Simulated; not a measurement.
# KYS2: a listed cell, distorted in several ways

A set of self-consistent runs on KYS2 under random distortions, further strains and shifts, swapped elements, to map its energy surface near the listed cell.

Computed with an electronic-structure code (DFT PBE, scalar-relativistic, plane waves, PAW, unless a step's input says otherwise).

1 further run of the same task is left out (set aside as unsound or not needed).

## (1) The structure to begin with

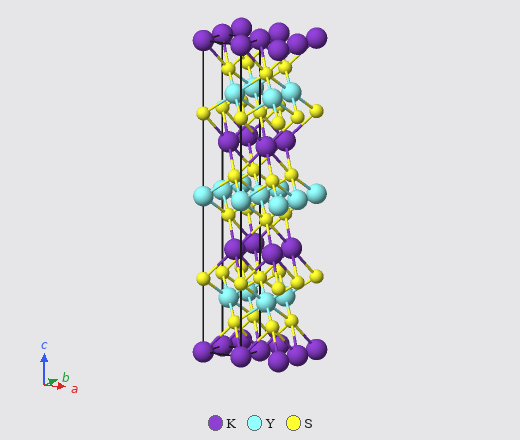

Start, viewed slightly off an axis; potassium purple, yttrium teal, sulfur yellow. 2×2×1 cells are drawn. Atoms on the faces are drawn again on the opposite ones. The cell drawn here is the conventional one.

Structure file:

```cif
data_structure
_symmetry_space_group_name_H-M 'P 1'
_symmetry_Int_Tables_number 1
_cell_length_a 7.6553
_cell_length_b 7.6553
_cell_length_c 7.6553
_cell_angle_alpha 30.457
_cell_angle_beta 30.457
_cell_angle_gamma 30.457
_cell_volume 102.17
loop_
_atom_site_label
_atom_site_type_symbol
_atom_site_fract_x
_atom_site_fract_y
_atom_site_fract_z
_atom_site_occupancy
K1 K 0.00000 0.00000 0.00000 1
Y1 Y 0.50000 0.50000 0.50000 1
S1 S 0.23444 0.23444 0.23444 1
S2 S 0.76556 0.76556 0.76556 1
```

The structure comes from the Crystallography Open Database.

## (2) Random moves and strain, cell strained

Against the listed cell: strain xx, yy, zz, yz, xz, xy = -1.3, -5.4, -4.0, +1.0, -1.7, -3.0 %; atoms moved by 0.03 Å root mean square, at most 0.04 Å.

The input, input.yaml:

```yaml
crystal:
  lattice:
    - [1.8279160416, 1.1072192586, 6.9780874462]
    - [-2.1397552576, 1.2278672877, 7.0448460222]
    - [-0.05143535, -2.126531931, 6.9782755682]
  atoms:
    - { symbol: K, position: [9.2306e-05, -0.0086405346, 0.0095983104] }
    - { symbol: "Y", position: [0.4970230635, 0.4977391962, 0.50604655] }
    - { symbol: S, position: [0.2374943186, 0.2403339838, 0.2241372841] }
    - { symbol: S, position: [0.7653907689, 0.7705678116, 0.7602183125] }
basis:
  ecutwfc: 420
kpoints:
  mp_grid: { grid: [9, 9, 9] }
hamiltonian:
  xc: pbe
scf:
  occupations: { method: gaussian, width: 0.02 }
output:
  forces: true
  stress: true
  eigenvalues: true
```

The program printed, shortened:

```text
Warning: RAYON_NUM_THREADS=1 ignored (pool sized by the plan → 1); use --threads N
[...]
Pseudopotentials: kind: paw
Pseudopotential: K, paw, valence charge 9, recommended cutoff 420 eV (normal), K.paw
Pseudopotential: Y, paw, valence charge 11, recommended cutoff 420 eV (normal), Y.paw
Pseudopotential: S, paw, valence charge 6, recommended cutoff 420 eV (normal), S.paw
Functional definition: PBE
[...]
Crystal: 4 atoms, lattice volume = 91.371 Å³
Basis set: ecut = 420 eV, 1789 PW (Γ), FFT grids on a1−a3, a2−a3, a3, exchange–correlation on 50×54×100 points (8 copies of the dense FFT grid, shifted against one another)
Bands: 20, of which v1, the nominal top of the filled ones, is band 16 counted from 1 (15 counted from 0)
Symmetry: 1 space group operations
Space group: P1 (ITA 1), of the structure as read, at distance tolerance 4.5e-5 Å
k-points: 365 of 729 (time reversal used)
[...]
SCF iter   1: F=—  HF=-7197.735830 eV  |F-HF|=—  |Δ(HF+E_count)|=         —  Δρ=8.29e-4  dr2=7.67e-4  ethr=1.77e-3  ⟨swp⟩=6.5  Hψ=38299  notcnv=0
[...]
SCF iter   6: F=-7197.733055 eV  HF=-7197.733055 eV  |F-HF|=5.38e-9  |Δ(HF+E_count)|=   7.57e-8  Δρ=1.97e-6  dr2=4.24e-9  ethr=2.04e-10  ⟨swp⟩=2.0  Hψ=26651  notcnv=0
[...]
SCF converged after 6 iterations
Free energy (F): -7197.733055 eV
[...]
E sigma→0 (E₀):  -7197.733055 eV
Fermi energy:    8.027731 eV
[...]
--- Forces (eV/Å), atoms counted from 1 ---
  atom   1  K     -0.03980055     0.12023166    -0.07998680
  atom   2  Y     -0.00516140     0.40490585    -0.25493039
  atom   3  S      0.41486634    -0.61751072     1.00624126
  atom   4  S     -0.36990539     0.09237548    -0.67132331
[...]
--- Stress (GPa, compression-positive) ---
        7.695218       3.754814       3.645312
        3.754814      13.138122      -2.779243
        3.645312      -2.779243      10.187804
  P = ⅓ Tr σ = 10.3404 GPa (103.404 kbar)
--- Band table (eV; the first three rows and the last of 365) ---
  k-point 0: bands = ["-34.0394", "-21.8839", "-14.2475", "-14.0269", "-14.0052", "-5.7541", "-5.3201", "-5.2797", "-4.8617", "-3.3591", "3.5715", "4.8255", "5.0732", "6.5442", "6.7242", "7.0233", "10.1012", "10.6629", "10.7002", "11.2607"]
[...]
```

Run time: 52 s. Hardware: 1 thread of an Arm CPU, shared host; peak memory 0.76 GiB.

## (3) A distortion that keeps the symmetry

Against the listed cell: strain xx, yy, zz, yz, xz, xy = -0.8, -0.8, +5.2, +0.0, +0.0, +0.0 %; atoms moved by 0.25 Å root mean square, at most 0.35 Å.

The input, input.yaml:

```yaml
crystal:
  lattice:
    - [1.9941912721, 1.1513468678, 7.6720962258]
    - [-1.9941912721, 1.1513468678, 7.6720962258]
    - [0.0, -2.3026937355, 7.6720962258]
  atoms:
    - { symbol: K, position: [0.0, 0.0, 0.0] }
    - { symbol: "Y", position: [0.5, 0.5, 0.5] }
    - { symbol: S, position: [0.2182842136, 0.2182842136, 0.2182842136] }
    - { symbol: S, position: [0.7817157864, 0.7817157864, 0.7817157864] }
basis:
  ecutwfc: 420
kpoints:
  mp_grid: { grid: [9, 9, 9] }
hamiltonian:
  xc: pbe
scf:
  occupations: { method: gaussian, width: 0.02 }
output:
  forces: true
  stress: true
  eigenvalues: true
```

The program printed, shortened:

```text
Warning: RAYON_NUM_THREADS=1 ignored (pool sized by the plan → 1); use --threads N
[...]
[... 5 set-up lines as earlier in the session ...]
[...]
Crystal: 4 atoms, lattice volume = 105.691 Å³
Basis set: ecut = 420 eV, 2077 PW (Γ), FFT grids on a1−a3, a2−a3, a3, exchange–correlation on 54×54×108 points (8 copies of the dense FFT grid, shifted against one another)
Bands: 20, of which v1, the nominal top of the filled ones, is band 16 counted from 1 (15 counted from 0)
Symmetry: 12 space group operations
Space group: R-3m (ITA 166), of the structure as read, at distance tolerance 4.7e-5 Å
k-points: 85 of 729
[...]
SCF iter   6: F=-7197.178752 eV  HF=-7197.178752 eV  |F-HF|=7.41e-10  |Δ(HF+E_count)|=   9.80e-8  Δρ=1.48e-6  dr2=4.35e-9  ethr=2.20e-10  ⟨swp⟩=2.4  Hψ=6109  notcnv=0
[...]
SCF converged after 6 iterations
Free energy (F): -7197.178752 eV
[...]
E sigma→0 (E₀):  -7197.178752 eV
Fermi energy:    6.938410 eV
[...]
--- Forces (eV/Å), atoms counted from 1 ---
  atom   1  K     -0.00000000     0.00000000     0.00000000
  atom   2  Y      0.00000000     0.00000000     0.00000000
  atom   3  S      0.00000000     0.00000000     3.02506498
  atom   4  S      0.00000000    -0.00000000    -3.02506498
[...]
--- Stress (GPa, compression-positive) ---
        9.922615       0.000000       0.000000
        0.000000       9.922615      -0.000000
        0.000000      -0.000000       4.193890
  P = ⅓ Tr σ = 8.0130 GPa (80.130 kbar)
--- Band table (eV; the first three rows and the last of 85) ---
  k-point 0: bands = ["-34.9909", "-24.5878", "-15.2178", "-15.0339", "-15.0339", "-8.0150", "-8.0150", "-7.9974", "-6.1502", "-4.6224", "2.5774", "3.2427", "3.2427", "5.1519", "5.8073", "5.8073", "8.0694", "9.2503", "9.2503", "10.1458"]
[...]
```

Wall time 9.2 s (1 thread of an Arm CPU, shared host); peak memory 0.44 GiB.

## (4) Substitution of an element, cell strained: K → Cs, first probe

The change: Cs takes all sites of K, and lengths are scaled by 1.041 as a first guess of the size; strain xx, yy, zz, yz, xz, xy = +2.2, +2.2, +2.2, +0.0, +0.0, +0.0 %.

The input, input.yaml:

```yaml
crystal:
  lattice:
    - [2.1385824731, 1.2347111665, 7.7582303827]
    - [-2.1385824731, 1.2347111665, 7.7582303827]
    - [0.0, -2.4694223331, 7.7582303827]
  atoms:
    - { symbol: Cs, position: [0.0, 0.0, 0.0] }
    - { symbol: "Y", position: [0.5, 0.5, 0.5] }
    - { symbol: S, position: [0.23444, 0.23444, 0.23444] }
    - { symbol: S, position: [0.76556, 0.76556, 0.76556] }
basis:
  ecutwfc: 420
kpoints:
  mp_grid: { grid: [6, 6, 6] }
hamiltonian:
  xc: pbe
scf:
  occupations: { method: gaussian, width: 0.1 }
output:
  forces: true
  stress: true
  eigenvalues: true
```

The program printed, shortened:

```text
Warning: RAYON_NUM_THREADS=1 ignored (pool sized by the plan → 1); use --threads N
[...]
[... 1 set-up line as earlier in the session ...]
Pseudopotential: Cs, paw, valence charge 9, recommended cutoff 420 eV (normal), Cs.paw
[... 3 set-up lines as earlier in the session ...]
[...]
Crystal: 4 atoms, lattice volume = 122.915 Å³
Basis set: ecut = 420 eV, 2401 PW (Γ), FFT grids on a1−a3, a2−a3, a3, exchange–correlation on 60×60×120 points (8 copies of the dense FFT grid, shifted against one another)
Bands: 20, of which v1, the nominal top of the filled ones, is band 16 counted from 1 (15 counted from 0)
[... 1 set-up line as earlier in the session ...]
Space group: R-3m (ITA 166), of the structure as read, at distance tolerance 5.0e-5 Å
k-points: 32 of 216
[...]
SCF iter   6: F=-11330.635926 eV  HF=-11330.635926 eV  |F-HF|=7.16e-9  |Δ(HF+E_count)|=   1.19e-7  Δρ=2.93e-6  dr2=1.74e-8  ethr=3.13e-10  ⟨swp⟩=5.3  Hψ=2909  notcnv=0
[...]
SCF converged after 6 iterations
Free energy (F): -11330.635926 eV
[...]
E sigma→0 (E₀):  -11330.635926 eV
Fermi energy:    6.479738 eV
[...]
--- Forces (eV/Å), atoms counted from 1 ---
  atom   1  Cs    -0.00000000    -0.00000000     0.00000000
  atom   2  Y     -0.00000000     0.00000000     0.00000000
  atom   3  S      0.00000000     0.00000000    -1.34493349
  atom   4  S      0.00000000    -0.00000000     1.34493349
[...]
--- Stress (GPa, compression-positive) ---
       -4.150189       0.000000       0.000000
        0.000000      -4.150189      -0.000000
        0.000000      -0.000000      -0.995589
  P = ⅓ Tr σ = -3.0987 GPa (-30.987 kbar)
--- Band table (eV; the first three rows and the last of 32) ---
  k-point 0: bands = ["-36.7503", "-16.7141", "-16.6047", "-16.6047", "-14.8523", "-5.4437", "-5.2032", "-1.3925", "-1.3450", "-1.3450", "3.0930", "4.0916", "4.0916", "5.3238", "5.3238", "5.4222", "8.6180", "8.6180", "8.6248", "9.0597"]
[...]
```

Wall time 4.7 s (1 thread of an Arm CPU, shared host); peak memory 0.4 GiB.

## (5) Substitution of an element, cell strained: K → Cs

Edit input.yaml of step 4 so:

```diff
@@ -13,3 +13,3 @@
 kpoints:
-  mp_grid: { grid: [6, 6, 6] }
+  mp_grid: { grid: [9, 9, 9] }
 hamiltonian:
@@ -17,3 +17,3 @@
 scf:
-  occupations: { method: gaussian, width: 0.1 }
+  occupations: { method: gaussian, width: 0.02 }
 output:
```

The program printed, shortened:

```text
Warning: RAYON_NUM_THREADS=1 ignored (pool sized by the plan → 1); use --threads N
[...]
[... 5 set-up lines as earlier in the session ...]
[...]
Crystal: 4 atoms, lattice volume = 122.915 Å³
Basis set: ecut = 420 eV, 2401 PW (Γ), FFT grids on a1−a3, a2−a3, a3, exchange–correlation on 60×60×120 points (8 copies of the dense FFT grid, shifted against one another)
Bands: 20, of which v1, the nominal top of the filled ones, is band 16 counted from 1 (15 counted from 0)
[... 2 set-up lines as earlier in the session ...]
k-points: 85 of 729
[...]
SCF iter   6: F=-11330.636404 eV  HF=-11330.636404 eV  |F-HF|=4.55e-9  |Δ(HF+E_count)|=   1.27e-7  Δρ=2.93e-6  dr2=1.86e-8  ethr=3.13e-10  ⟨swp⟩=4.9  Hψ=7280  notcnv=0
[...]
SCF converged after 6 iterations
Free energy (F): -11330.636404 eV
[...]
E sigma→0 (E₀):  -11330.636404 eV
Fermi energy:    6.496230 eV
[...]
--- Forces (eV/Å), atoms counted from 1 ---
  atom   1  Cs    -0.00000000     0.00000000    -0.00000000
  atom   2  Y     -0.00000000    -0.00000000     0.00000000
  atom   3  S      0.00000000     0.00000000    -1.34490396
  atom   4  S      0.00000000    -0.00000000     1.34490396
[...]
--- Stress (GPa, compression-positive) ---
       -4.154192       0.000000       0.000000
        0.000000      -4.154192      -0.000000
        0.000000      -0.000000      -0.993157
  P = ⅓ Tr σ = -3.1005 GPa (-31.005 kbar)
--- Band table (eV; the first three rows and the last of 85) ---
  k-point 0: bands = ["-36.7498", "-16.7136", "-16.6044", "-16.6044", "-14.8523", "-5.4441", "-5.2037", "-1.3926", "-1.3450", "-1.3450", "3.0928", "4.0914", "4.0914", "5.3234", "5.3234", "5.4219", "8.6181", "8.6181", "8.6248", "9.0596"]
[...]
```

Run time: 12 s. Hardware: 1 thread of an Arm CPU, shared host; peak memory 0.48 GiB.

## (6) A random distortion, cell strained

What differs from the listed cell: strain xx, yy, zz, yz, xz, xy = +6.0, +1.9, +1.0, +1.7, +0.7, -2.1 %; atoms moved by 0.10 Å root mean square, at most 0.14 Å.

The input, input.yaml:

```yaml
crystal:
  lattice:
    - [2.1539582184, 1.2634520275, 7.4037491064]
    - [-2.1076116797, 1.3481871599, 7.3774880521]
    - [0.0965560466, -2.2426747789, 7.3318984262]
  atoms:
    - { symbol: K, position: [0.0051900076, 0.005065679, -0.0205755502] }
    - { symbol: "Y", position: [0.4872747744, 0.5019753875, 0.5128129883] }
    - { symbol: S, position: [0.2489962203, 0.2289146656, 0.2169042743] }
    - { symbol: S, position: [0.7585365111, 0.7640467545, 0.7908582877] }
basis:
  ecutwfc: 420
kpoints:
  mp_grid: { grid: [9, 9, 9] }
hamiltonian:
  xc: pbe
scf:
  occupations: { method: gaussian, width: 0.02 }
output:
  forces: true
  stress: true
  eigenvalues: true
```

The program printed, shortened:

```text
Warning: RAYON_NUM_THREADS=1 ignored (pool sized by the plan → 1); use --threads N
[...]
[... 5 set-up lines as earlier in the session ...]
[...]
Crystal: 4 atoms, lattice volume = 111.385 Å³
Basis set: ecut = 420 eV, 2155 PW (Γ), FFT grids on a1−a3, a2−a3, a3, exchange–correlation on 60×60×108 points (8 copies of the dense FFT grid, shifted against one another)
Bands: 20, of which v1, the nominal top of the filled ones, is band 16 counted from 1 (15 counted from 0)
[... 1 set-up line as earlier in the session ...]
Space group: P1 (ITA 1), of the structure as read, at distance tolerance 4.8e-5 Å
k-points: 365 of 729 (time reversal used)
[...]
SCF iter   6: F=-7198.040114 eV  HF=-7198.040114 eV  |F-HF|=9.93e-9  |Δ(HF+E_count)|=   1.29e-7  Δρ=2.68e-6  dr2=1.04e-8  ethr=3.13e-10  ⟨swp⟩=5.0  Hψ=31020  notcnv=0
[...]
SCF converged after 6 iterations
Free energy (F): -7198.040114 eV
[...]
E sigma→0 (E₀):  -7198.040114 eV
Fermi energy:    6.133647 eV
[...]
--- Forces (eV/Å), atoms counted from 1 ---
  atom   1  K      0.01214392    -0.09047161     0.20171408
  atom   2  Y      0.09056822     0.16595810    -0.16443869
  atom   3  S     -0.17633938    -0.60303305     0.39358116
  atom   4  S      0.07362897     0.52754329    -0.43085518
[...]
--- Stress (GPa, compression-positive) ---
       -3.877453       1.023049      -0.511037
        1.023049      -0.010422      -2.594417
       -0.511037      -2.594417       0.070269
  P = ⅓ Tr σ = -1.2725 GPa (-12.725 kbar)
--- Band table (eV; the first three rows and the last of 365) ---
  k-point 0: bands = ["-36.6882", "-24.2979", "-16.7514", "-16.6084", "-16.5937", "-7.8565", "-7.7573", "-7.7472", "-6.3370", "-5.3922", "2.2193", "3.0820", "3.2703", "4.6352", "4.7318", "4.9250", "8.0592", "8.3789", "8.4062", "8.7832"]
[...]
```

Wall time 65 s (1 thread of an Arm CPU, shared host); peak memory 0.86 GiB.

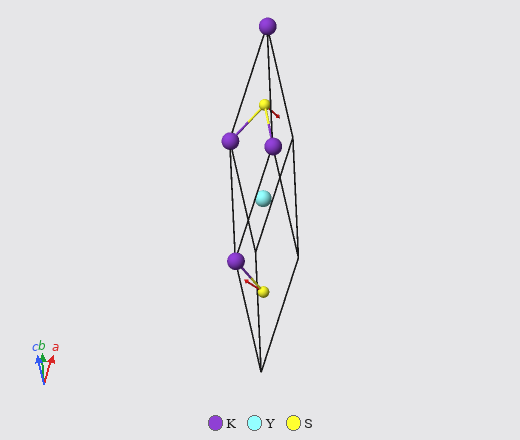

The distorted cell with the forces as red arrows; the longest stands for 0.74 eV/Å.

## (7) One element swapped, cell strained: K → Rb, first probe

Against the listed cell: Rb takes all sites of K, and lengths are scaled by 1.017 as a first guess of the size; strain xx, yy, zz, yz, xz, xy = +0.4, +0.4, -8.6, +0.0, +0.0, +0.0 %; atoms moved by 0.10 Å root mean square, at most 0.14 Å.

The input, input.yaml:

```yaml
crystal:
  lattice:
    - [2.0524002847, 1.1849538568, 6.777957821]
    - [-2.0524002847, 1.1849538568, 6.777957821]
    - [0.0, -2.3699077137, 6.777957821]
  atoms:
    - { symbol: Rb, position: [0.0, 0.0, 0.0] }
    - { symbol: "Y", position: [0.5, 0.5, 0.5] }
    - { symbol: S, position: [0.2279776854, 0.2279776854, 0.2279776854] }
    - { symbol: S, position: [0.7720223146, 0.7720223146, 0.7720223146] }
basis:
  ecutwfc: 420
kpoints:
  mp_grid: { grid: [6, 6, 6] }
hamiltonian:
  xc: pbe
scf:
  occupations: { method: gaussian, width: 0.1 }
output:
  forces: true
  stress: true
  eigenvalues: true
```

The program printed, shortened:

```text
[...]
SCF converged after 6 iterations
Free energy (F): -8927.176890 eV
[...]
E sigma→0 (E₀):  -8927.176890 eV
Fermi energy:    7.927964 eV
[...]
--- Forces (eV/Å), atoms counted from 1 ---
  atom   1  Rb    -0.00000000    -0.00000000    -0.00000000
  atom   2  Y     -0.00000000    -0.00000000    -0.00000000
  atom   3  S      0.00000000    -0.00000000     1.01453503
  atom   4  S     -0.00000000     0.00000000    -1.01453503
[...]
--- Stress (GPa, compression-positive) ---
        6.032442       0.000000      -0.000000
        0.000000       6.032442      -0.000000
       -0.000000      -0.000000      11.556055
  P = ⅓ Tr σ = 7.8736 GPa (78.736 kbar)
--- Band table (eV; the first three rows and the last of 32) ---
  k-point 0: bands = ["-34.3689", "-18.6899", "-14.5403", "-14.3410", "-14.3410", "-4.8661", "-4.2595", "-2.6606", "-2.6606", "-2.1833", "3.8676", "4.4537", "4.4537", "6.6600", "6.6600", "6.7757", "10.0194", "10.0194", "10.6519", "11.1929"]
[...]
```

Wall time 3.5 s (1 thread of an Arm CPU, shared host); peak memory 0.37 GiB.

## (8) One element swapped, cell strained: K → Rb

Edit input.yaml of step 7 so:

```diff
@@ -13,3 +13,3 @@
 kpoints:
-  mp_grid: { grid: [6, 6, 6] }
+  mp_grid: { grid: [9, 9, 9] }
 hamiltonian:
@@ -17,3 +17,3 @@
 scf:
-  occupations: { method: gaussian, width: 0.1 }
+  occupations: { method: gaussian, width: 0.02 }
 output:
```

The program printed, shortened:

```text
Warning: RAYON_NUM_THREADS=1 ignored (pool sized by the plan → 1); use --threads N
[...]
[... 1 set-up line as earlier in the session ...]
Pseudopotential: Rb, paw, valence charge 9, recommended cutoff 420 eV (normal), Rb.paw
[... 3 set-up lines as earlier in the session ...]
[...]
Crystal: 4 atoms, lattice volume = 98.904 Å³
Basis set: ecut = 420 eV, 1919 PW (Γ), FFT grids on a1−a3, a2−a3, a3, exchange–correlation on 60×60×96 points (8 copies of the dense FFT grid, shifted against one another)
Bands: 20, of which v1, the nominal top of the filled ones, is band 16 counted from 1 (15 counted from 0)
[... 1 set-up line as earlier in the session ...]
Space group: R-3m (ITA 166), of the structure as read, at distance tolerance 4.6e-5 Å
k-points: 85 of 729
[...]
SCF iter   6: F=-8927.177397 eV  HF=-8927.177397 eV  |F-HF|=1.04e-8  |Δ(HF+E_count)|=   2.00e-7  Δρ=1.90e-6  dr2=4.10e-9  ethr=2.86e-10  ⟨swp⟩=3.1  Hψ=6913  notcnv=0
[...]
SCF converged after 6 iterations
Free energy (F): -8927.177397 eV
[...]
E sigma→0 (E₀):  -8927.177397 eV
Fermi energy:    7.945197 eV
[...]
--- Forces (eV/Å), atoms counted from 1 ---
  atom   1  Rb    -0.00000000     0.00000000    -0.00000000
  atom   2  Y     -0.00000000    -0.00000000     0.00000000
  atom   3  S      0.00000000    -0.00000000     1.01497848
  atom   4  S     -0.00000000     0.00000000    -1.01497848
[...]
--- Stress (GPa, compression-positive) ---
        6.026077       0.000000      -0.000000
        0.000000       6.026077      -0.000000
       -0.000000      -0.000000      11.560755
  P = ⅓ Tr σ = 7.8710 GPa (78.710 kbar)
--- Band table (eV; the first three rows and the last of 85) ---
  k-point 0: bands = ["-34.3686", "-18.6898", "-14.5399", "-14.3408", "-14.3408", "-4.8665", "-4.2598", "-2.6605", "-2.6605", "-2.1833", "3.8674", "4.4534", "4.4534", "6.6596", "6.6596", "6.7754", "10.0194", "10.0194", "10.6519", "11.1929"]
[...]
```

It took 8.2 s on 1 thread of an Arm CPU, shared host; peak memory 0.43 GiB.

## (9) All points side by side

| step | case | energy (meV/atom) | pressure (GPa) | largest force (eV/Å) | gap on the mesh (eV) |
| --- | --- | --- | --- | --- | --- |
|  | listed cell, run earlier | 0 | 1.2 | 0.03 | 2.34 |
| 2 | random moves and strain, cell strained | +126.2 | 10.3 | 1.25 | 2.01 |
| 3 | a distortion that keeps the symmetry | +264.7 | 8.0 | 3.03 | 2.26 |
| 5 | substitution of an element, cell strained: K → Cs | n/a | -3.1 | 1.34 | 2.15 |
| 6 | a random distortion, cell strained | +49.4 | -1.3 | 0.74 | 2.42 |
| 8 | one element swapped, cell strained: K → Rb | n/a | 7.9 | 1.01 | 2.34 |

Energies are counted from the listed cell, with the smearing taken to zero. Other atoms or functionals have another zero of energy (n/a). 

What this shows: At the listed geometry the pressure is 1.2 GPa and the largest force 0.03 eV/Å: not this functional's equilibrium. The comparable points lie above the listed cell. The costliest is step 3, at 265 meV/atom. Among the distorted cells of the listed formula and level the largest force, 3.03 eV/Å, comes in step 3, shared by 2 atoms. Among the distorted cells of the listed formula and level the gap runs from 2.01 eV to 2.42 eV.

These are semilocal Kohn-Sham gaps, which aren't the measured quantity. Such gaps usually fall short of the measured ones.
